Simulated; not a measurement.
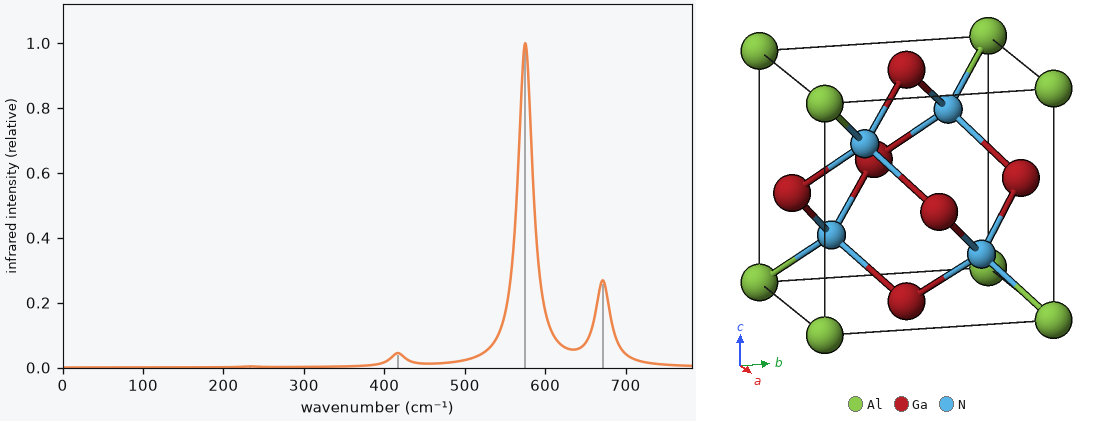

The plot gives the computed infrared spectrum of the zone-centre phonons for AlGa₃N₄, space group P-43m (No. 215). Lines are broadened by Lorentzians of 22 cm⁻¹ full width; the spectrum is scaled to its strongest line. These are zero-field (TO) frequencies; inactive modes don't show. The conventional cell is drawn beside the plot.

Starting cell:
```xyz
8
Lattice="4.4376 0.0000 0.0000 0.0000 4.4376 0.0000 0.0000 0.0000 4.4376" Properties=species:S:1:pos:R:3 pbc="T T T"
Al    0.0000    0.0000    0.0000
Ga    2.2188    2.2188    0.0000
Ga    2.2188    0.0000    2.2188
Ga    0.0000    2.2188    2.2188
N     3.3506    3.3506    1.0870
N     3.3506    1.0870    3.3506
N     1.0870    3.3506    3.3506
N     1.0870    1.0870    1.0870
```

Computed with an electronic-structure code: infrared-active and silent optical phonons at the zone centre of an insulator with atoms at rest in the given cell, intensity summed over the level, zero macroscopic field, imaginary frequencies are negative; PAW. Level: PBEsol, no spin polarisation.

- wave cutoff: 420 eV
- k mesh: 6×6×6
- occupations: fixed
- volume relative to the relaxed cell: 0.98

### Which are the strongest infrared lines?

The strongest infrared line is at 575.3 cm⁻¹, followed by 671.7 (26 % of it).

Keep in mind: response not fully shown to be converged on the k mesh.

Timing: the PBEsol phonon run behind this took 2.1 min on 2 threads of Intel Xeon 6975P-C (Granite Rapids), with a peak memory of 1.9 GiB. The command was `dft run input.yaml --threads 2 --pin off --max-ram 6144MiB --backend cpu --events-out ev --progress --plain --runs-dir out`. The host was shared, and the program was a development build.
